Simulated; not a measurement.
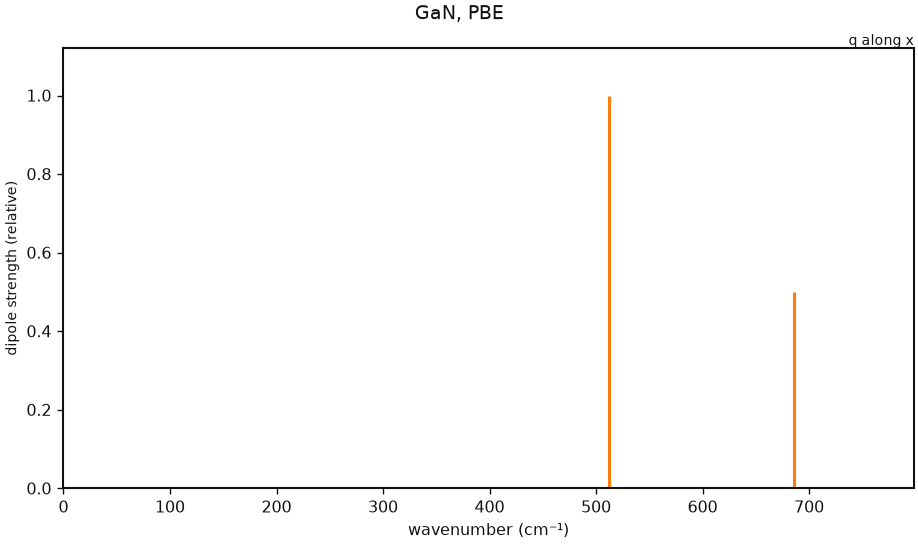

The figure shows the polar optical modes, transverse and longitudinal, approaching the zone centre along x for GaN, space group F-43m (No. 216). The spectrum is scaled to its strongest line.

Starting cell:
```xyz
2
Lattice="0.0000 2.2787 2.2787 2.2787 0.0000 2.2787 2.2787 2.2787 0.0000" Properties=species:S:1:pos:R:3 pbc="T T T"
Ga    0.0000    0.0000    0.0000
N     3.4181    3.4181    3.4181
```

Method: optical phonons of an insulator on the approach to the zone centre along x, y and z with the field of polar modes, imaginary frequencies are negative; plane waves with PAW datasets. Level: PBE, no spin polarisation.

```
    setting     value
wave cutoff    420 eV
     k mesh  10×10×10
occupations     fixed
   pressure    -1 GPa
```

### Which of the stronger lines are transverse and which longitudinal?

The transverse (TO, twofold) lines lie at 511.9 and the longitudinal (LO) ones at 685.8 cm⁻¹, the same along x, y and z by the cubic symmetry.

Limits of the calculation: response not fully shown to be converged on the k mesh.

The computed values:

```csv
at,frequency (cm⁻¹),degeneracy,dipole strength ((D/Å)²/amu)
x,511.9,2,28.6
x,685.8,1,14.3
```

Time and hardware: the PBE phonon run behind this needed 2.1 min on one thread of Intel Xeon at 2.5 GHz (Skylake/Cascade Lake), with a peak memory of 0.56 GiB. The command was `dft run input.yaml --threads 1 --pin off --max-ram 3072MiB --backend cpu --events-out ev --progress --plain --runs-dir out`. The host was shared with other jobs. The program was a development build.
